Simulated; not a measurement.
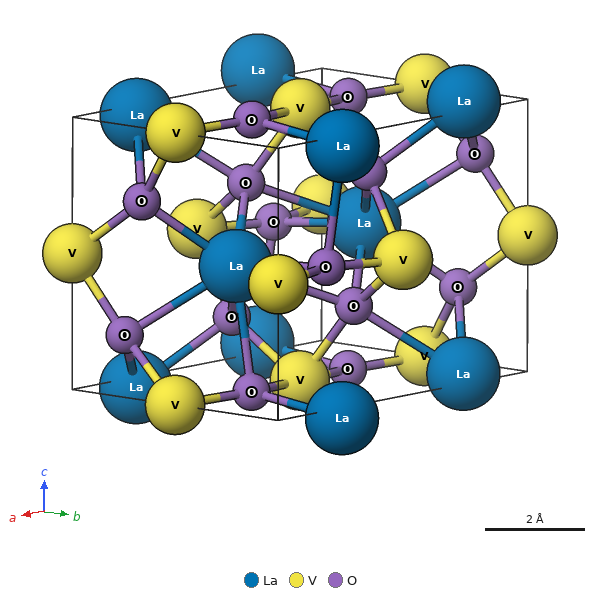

The input geometry (ball-and-stick view of the cell of the calculation, seen at an oblique angle).

## Field-gradient calculation, with input and output: LaVO3 (part 1 of 2)

LaVO3 (P2₁/c, 20 atoms in the cell), computed with DFT, revPBE, plane waves, PAW, spin-polarised.

The structure derives from a Materials Project entry.

The program's output:
```
La: projections on atomic orbitals take those of the free atom [Kr 4d10] 4f0 5s2 5p6 5d1 6s2, of charge +0.00 (hamiltonian.pseudopotentials.projection_atoms); the dataset's partial waves leave at most 1.9e-5 of an orbital's norm unspanned inside its sphere
La: output.efg is read without spin–orbit coupling, which moves field gradients at and beside such atoms by some per cent and up to a factor of two; PAW files take it under magnetization.noncollinear and magnetization.spin_orbit
Engine: dft, x86_64-unknown-linux-gnu
Pseudopotentials: kind: paw
Pseudopotential: La, paw, valence charge 11, recommended cutoff 420 eV (normal), La.paw
Pseudopotential: V, paw, valence charge 13, recommended cutoff 420 eV (normal), V.paw
Pseudopotential: O, paw, valence charge 6, recommended cutoff 420 eV (normal), O.paw
Functional definition: revPBE
  parameter kappa = 1.245
  parameter beta = 0.06672455060314922
  exchange = pbe_x(kappa = kappa, mu = beta*pi^2/3)
  correlation = pbe_c(beta = beta)
Crystal: 20 atoms, lattice volume = 241.482 Å³
Basis set: ecut = 420 eV, 4737 PW (Γ), exchange–correlation on 108×80×80 points (8 copies of the dense FFT grid, shifted against one another)
Bands: 108, of which v1, the nominal top of the filled ones, is band 84 counted from 1 (83 counted from 0)
Symmetry: 4 space group operations
Space group: P21/c (ITA 14), of the structure as read, at distance tolerance 6.2e-5 Å
Magnetic group: BNS 14.75 (UNI 82), of the structure as read, at distance tolerance 6.2e-5 Å
k-points: 8 of 18
Non-local potential: La, projectors of the file, l = 0: 3, l = 1: 2, l = 2: 2, l = 3: 3
Non-local potential: V, projectors of the file, l = 0: 3, l = 1: 2, l = 2: 3, l = 3: 1
Non-local potential: O, projectors of the file, l = 0: 2, l = 1: 2, l = 2: 1
PAW form: soft (Blöchl's): semilocal exchange-correlation on the pseudo side does not see the compensation charge
PAW frozen core: La, regenerated for the run's functional, and the local potential with it (the file was generated under x = pbe(κ = 0.804, μ = 0.2195149727645171), c = pbe(β = 0.06672455060314922))
PAW frozen core: V, regenerated for the run's functional, and the local potential with it (the file was generated under x = pbe(κ = 0.804, μ = 0.2195149727645171), c = pbe(β = 0.06672455060314922))
PAW frozen core: O, regenerated for the run's functional, and the local potential with it (the file was generated under x = pbe(κ = 0.804, μ = 0.2195149727645171), c = pbe(β = 0.06672455060314922))
PAW one-centre angular grid: La, 590 points (default); XC on 64 Gauss nodes
PAW one-centre angular grid: V, 590 points (default); XC on 64 Gauss nodes
PAW one-centre angular grid: O, 110 points (default); XC on 64 Gauss nodes
Initial density: superposition of atomic densities (chi_scale 0.1, normalization cell, long waves kept (reshape's long-wave potential 0.00 eV rms))
Starting moments: Σ|m| = 8 μB on 4 of 20 sites
Initial wavefunctions: pseudopotential atomic-orbital guess
Functional: x = revpbe(κ = 1.245, μ = 0.2195149727645171), c = pbe(β = 0.06672455060314922)
SCF iter   1: F=—  HF=-43541.546843 eV  |F-HF|=—  |Δ(HF+E_count)|=         —  Δρ=4.03e-2 (↑4.03e-2 ↓3.17e-2)  dr2=1.07e1  dr2_m=7.61e-1  M=6.702 μB ∫|m|=7.089 μB  β_m=0.30  ethr=3.10e-3  ⟨swp⟩=4.1  Hψ=5630  notcnv=0
Mixer restart at iter 1: flushing history
preconditioner: auto → Kerker (q_TF=auto, 2.568 Å⁻¹)  [metal: Δε(μ)=0.022 eV  Ē_g=10.608 eV  σ=0.050 eV  W_gap=0.11  n_scr=66 (ndim 8)  ℏωp=27.0 eV  f_vac=0.000  D(μ)=16.40/eV (n_scr^D=172)]
spin=Collinear: Kerker preconditioning applied to the charge; magnetization (m = ρ↑ − ρ↓) channel mixes plain (no charge-response kernel on spin).
SCF iter   2: F=—  HF=-43540.646946 eV  |F-HF|=—  |Δ(HF+E_count)|=   9.00e-1  Δρ=2.45e-2 (↑2.45e-2 ↓1.64e-2)  dr2=2.23e0  dr2_m=2.97e-1  M=7.951 μB ∫|m|=8.195 μB  β_m=0.36  ethr=3.10e-3  ⟨swp⟩=4.6  Hψ=3428  notcnv=0
SCF iter   3: F=—  HF=-43541.556137 eV  |F-HF|=—  |Δ(HF+E_count)|=   9.09e-1  Δρ=1.62e-2 (↑1.62e-2 ↓1.13e-2)  dr2=1.12e0  dr2_m=1.25e-1  M=7.988 μB ∫|m|=8.235 μB  β_m=0.59  ethr=1.33e-3  ⟨swp⟩=3.9  Hψ=2849  notcnv=0  defer=1
SCF iter   4: F=—  HF=-43542.153409 eV  |F-HF|=—  |Δ(HF+E_count)|=   5.97e-1  Δρ=4.24e-3 (↑4.24e-3 ↓3.71e-3)  dr2=1.55e-1  dr2_m=3.03e-3  M=7.999 μB ∫|m|=8.255 μB  β_m=0.72  ethr=6.64e-4  ⟨swp⟩=5.0  Hψ=3663  notcnv=0  defer=53
SCF iter   5: F=—  HF=-43542.185575 eV  |F-HF|=—  |Δ(HF+E_count)|=   3.22e-2  Δρ=2.38e-3 (↑2.38e-3 ↓1.66e-3)  dr2=3.26e-2  dr2_m=1.22e-3  M=8.000 μB ∫|m|=8.258 μB  β_m=0.76  ethr=9.22e-5  ⟨swp⟩=3.9  Hψ=3415  notcnv=0  defer=162
SCF iter   6: F=—  HF=-43542.208317 eV  |F-HF|=—  |Δ(HF+E_count)|=   2.27e-2  Δρ=6.15e-4 (↑6.15e-4 ↓4.46e-4)  dr2=2.42e-3  dr2_m=8.64e-5  M=8.000 μB ∫|m|=8.257 μB  β_m=0.88  ethr=1.94e-5  ⟨swp⟩=2.9  Hψ=3251  notcnv=0  defer=165
SCF iter   7: F=—  HF=-43542.209536 eV  |F-HF|=—  |Δ(HF+E_count)|=   1.22e-3  Δρ=2.15e-4 (↑2.15e-4 ↓2.01e-4)  dr2=3.83e-4  dr2_m=1.32e-5  M=8.000 μB ∫|m|=8.257 μB  β_m=0.94  ethr=1.44e-6  ⟨swp⟩=2.0  Hψ=2863  notcnv=0  defer=167
SCF iter   8: F=—  HF=-43542.209714 eV  |F-HF|=—  |Δ(HF+E_count)|=   1.78e-4  Δρ=9.06e-5 (↑9.06e-5 ↓8.44e-5)  dr2=7.45e-5  dr2_m=3.18e-6  M=8.000 μB ∫|m|=8.257 μB  β_m=0.97  ethr=2.28e-7  ⟨swp⟩=2.2  Hψ=2880  notcnv=0  defer=174
SCF iter   9: F=—  HF=-43542.209546 eV  |F-HF|=—  |Δ(HF+E_count)|=   1.68e-4  Δρ=5.88e-5 (↑5.88e-5 ↓2.99e-5)  dr2=1.49e-5  dr2_m=1.23e-6  M=8.000 μB ∫|m|=8.256 μB  β_m=0.95  ethr=4.43e-8  ⟨swp⟩=2.0  Hψ=2995  notcnv=0  defer=174
SCF iter  10: F=—  HF=-43542.209549 eV  |F-HF|=—  |Δ(HF+E_count)|=   2.90e-6  Δρ=3.42e-5 (↑3.42e-5 ↓2.01e-5)  dr2=5.96e-6  dr2_m=3.52e-7  M=8.000 μB ∫|m|=8.256 μB  β_m=0.88  ethr=8.88e-9  ⟨swp⟩=2.0  Hψ=3086  notcnv=0  defer=174
SCF iter  11: F=—  HF=-43542.209549 eV  |F-HF|=—  |Δ(HF+E_count)|=   2.62e-7  Δρ=1.29e-5 (↑1.29e-5 ↓6.61e-6)  dr2=9.55e-7  dr2_m=4.84e-8  M=8.000 μB ∫|m|=8.256 μB  β_m=0.89  ethr=3.55e-9  ⟨swp⟩=2.1  Hψ=2750  notcnv=0  defer=174
SCF iter  12: F=—  HF=-43542.209549 eV  |F-HF|=—  |Δ(HF+E_count)|=   1.35e-8  Δρ=7.24e-6 (↑7.24e-6 ↓5.13e-6)  dr2=3.10e-7  dr2_m=7.81e-9  M=8.000 μB ∫|m|=8.256 μB  β_m=0.81  ethr=5.69e-10  ⟨swp⟩=2.0  Hψ=3089  notcnv=0  defer=174
SCF iter  13: F=—  HF=-43542.209549 eV  |F-HF|=—  |Δ(HF+E_count)|=   2.58e-8  Δρ=3.05e-6 (↑3.05e-6 ↓1.59e-6)  dr2=4.51e-8  dr2_m=3.54e-9  M=8.000 μB ∫|m|=8.256 μB  β_m=0.91  ethr=1.85e-10  ⟨swp⟩=2.0  Hψ=2511  notcnv=0  defer=174
SCF iter  14: F=—  HF=-43542.209549 eV  |F-HF|=—  |Δ(HF+E_count)|=   9.56e-9  Δρ=1.67e-6 (↑1.67e-6 ↓1.19e-6)  dr2=1.88e-8  dr2_m=5.42e-10  M=8.000 μB ∫|m|=8.256 μB  β_m=0.86  ethr=2.68e-11  ⟨swp⟩=2.0  Hψ=3063  notcnv=0  defer=174
SCF iter  15: F=-43542.209549 eV  HF=-43542.209549 eV  |F-HF|=5.38e-10  |Δ(HF+E_count)|=  3.35e-10  Δρ=6.87e-7 (↑6.87e-7 ↓3.31e-7)  dr2=2.06e-9  dr2_m=2.17e-10  M=8.000 μB ∫|m|=8.256 μB  ethr=1.12e-11  ⟨swp⟩=12.3  Hψ=7342  notcnv=0
SCF 1 converged in 15 iterations: F = -43542.209549 eV  dr2 = 2.06e-9
  greatest PAW one-centre occupation: 1.000 electrons in one spin orbital (limit 2), on the V atom at site 6 (counted from 0), in its partial waves of l = 0
```

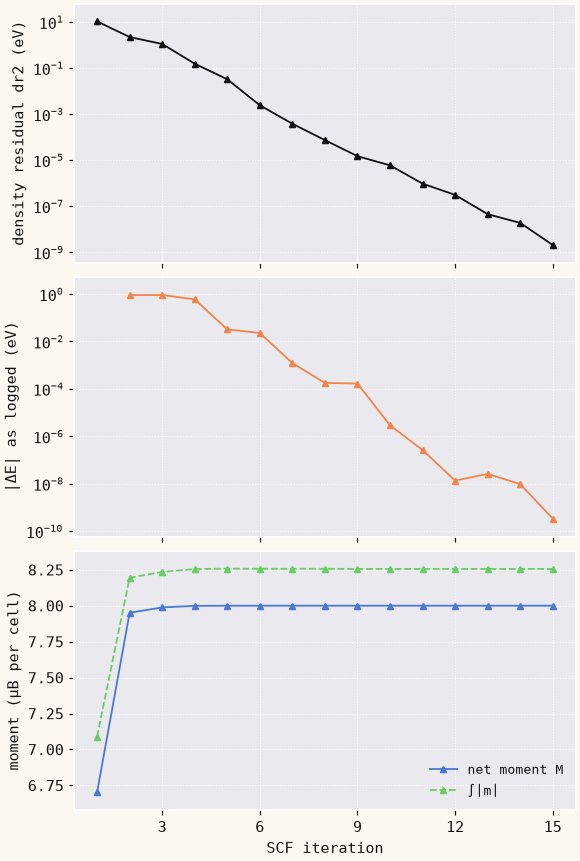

Convergence of the self-consistent field: density residual dr2, size of the energy change and magnetic moment against the SCF iteration. The residual falls at every step. The net moment goes from 6.7 to 8.0 μB per cell.

```
WARN: an SCF from antiferromagnetic starting moments (0.00, 0.00, 0.00, 0.00, -2.00, -2.00, 2.00, 2.00, 0.00, 0.00, 0.00, 0.00, 0.00, 0.00, 0.00, 0.00, 0.00, 0.00, 0.00, 0.00 Bohr magnetons, atom by atom) was not made, by what the run has read of turns of its moments that order reads lower: the deck asks for what bars it, or types moments that do (magnetization.spin_polarized, in the input reference, names some of the keys), or the run goes by scf.lower_state_search: light, the default, which as a rule tries one only behind a close that has lost an order of both signs, or on which an open d or half-filled 4f shell of a PAW file has lost a moment that was set nearer to Hund's than to what is left; or, under a Hubbard U, one that names an f shell that the input leaves bare beside given moments, or a larger moment for a shell of low spin that is given one. standard, with a start from the atoms, tries one behind each close (in a relaxation, ahead of its steps or at their end). To set out from that order, type those moments (crystal.atoms[].spin; where shells were raised to Hund's moment, beside crystal.symmetry.detect: false) under scf.lower_state_search: light. The bands of the close that named these starting moments, or of the one ahead of a search that led to it (under cold or Methfessel-Paxton smearing those of the Gaussian ahead of it) read a cost of -12.47 meV for the turn to them, carried on from a small turn (-12.47 by the pairs of d shells alone)
SCF converged after 15 iterations
Magnetization: 7.9996 μB (87.9998 up, 80.0002 down)
Absolute magnetization: 8.2757 μB (∫|ρ↑−ρ↓|, with the PAW one-centre terms)
Spin contamination: 0.0579 ħ² per cell (⟨S²⟩ above its minimum at these occupations)
Per-site moments (μB) at R_I (Å): [(0.040107720137194866, 1.002650642658706), (0.04010772013719509, 1.0026506426587063), (0.040107720137195074, 1.0026506426587063), (0.040107720137194915, 1.002650642658706), (1.411700504395839, 0.8106215960526507), (1.4122186683102214, 0.8107406156702586), (1.4117005043958402, 0.8106215960526507), (1.4122186683102216, 0.8107406156702583), (-0.002377046646811052, 0.8106215960526508), (-0.002377046646810915, 0.8106215960526507), (-0.002377046646811295, 0.8106215960526513), (-0.0023770466468104236, 0.8106215960526507), (0.01166144685402311, 0.8207205386679784), (0.011661446854023046, 0.8207205386679783), (0.011829081019172988, 0.821896397614528), (0.011829081019172998, 0.8218963976145279), (0.011661446854023077, 0.8207205386679784), (0.011661446854023136, 0.8207205386679786), (0.011829081019173019, 0.8218963976145279), (0.01182908101917311, 0.8218963976145279)]
Free energy (F): -43542.209549 eV
Harris-Foulkes:  -43542.209549 eV  (|F-HF|=5.38e-10)
Internal energy: -43542.114811 eV  (E = F + TS)
E sigma→0 (E₀):  -43542.162180 eV
Entropy (-TS):   -0.094738 eV (-4.737 meV/atom)
Fermi energy:    14.485325 eV
--- Per-component energies (eV) ---
  E_band       = -517.025004
  E_kinetic    = 4228.402556
  E_local      = -9325.542910  (includes V_loc(G=0)·N_el)
  E_nonlocal   = 769.710927
  E_hartree    = 3836.505160
  E_xc         = -1976.690720
  E_vxc        = -2393.349474  (∫ρ·V_xc dr)
  E_paw        = -28069.149973  (= ΣΔE_a)
  E_vpaw       = -1469.285984  (= ΣTr[D̂ρ^β])
  E_aug_tail   = 0.030231  (compensation charges beyond the density's cutoff)
  E_ewald      = -13004.885781
  E_core_change = -0.494302  (= ΣΔE_core)
  E_smearing   = -0.094738  (= −TS)
  E_closure    = 0.000000  (closes the sum)
  Σ components = -43542.209549   (vs F -43542.209549, Δ=0.00e0)
--- Forces (eV/Å), atoms counted from 1 ---
  atom   1  La     0.01634862     0.12311334     0.05077068
  atom   2  La    -0.01634862     0.12311334    -0.05077068
  atom   3  La     0.01634862    -0.12311334     0.05077068
  atom   4  La    -0.01634862    -0.12311334    -0.05077068
  atom   5  V      0.00000000     0.00000000    -0.00000000
  atom   6  V      0.00000000    -0.00000000     0.00000000
  atom   7  V      0.00000000     0.00000000    -0.00000000
  atom   8  V      0.00000000     0.00000000     0.00000000
  atom   9  O     -0.00556744    -0.13234570     0.03943570
  atom  10  O      0.00556744    -0.13234570    -0.03943570
  atom  11  O     -0.00556744     0.13234570     0.03943570
  atom  12  O      0.00556744     0.13234570    -0.03943570
  atom  13  O     -0.01292184     0.29455416    -0.27190748
  atom  14  O      0.01292184     0.29455416     0.27190748
  atom  15  O      0.00671655     0.28139595     0.28924265
  atom  16  O     -0.00671655     0.28139595    -0.28924265
  atom  17  O      0.01292184    -0.29455416     0.27190748
  atom  18  O     -0.01292184    -0.29455416    -0.27190748
  atom  19  O     -0.00671655    -0.28139595    -0.28924265
  atom  20  O      0.00671655    -0.28139595     0.28924265
  max |Σ_I F_I| component: 5.55e-17 eV/Å
--- Stress (GPa, compression-positive) ---
        7.852019       0.000000       0.437594
        0.000000       4.316994      -0.000000
        0.437595      -0.000000       4.208571
  P = ⅓ Tr σ = 5.4592 GPa (54.592 kbar)
```

The run behind this (20 atoms in its input) needed 30 s of wall time on 4 threads of Intel Xeon Platinum 8259CL (Skylake/Cascade Lake). Launch command: `dft run input.yaml --threads 4 --pin off --max-ram 8192MiB --backend cpu --events-out ev --progress --plain --runs-dir out`. The host was shared, so the time is rough. The program was a development build.
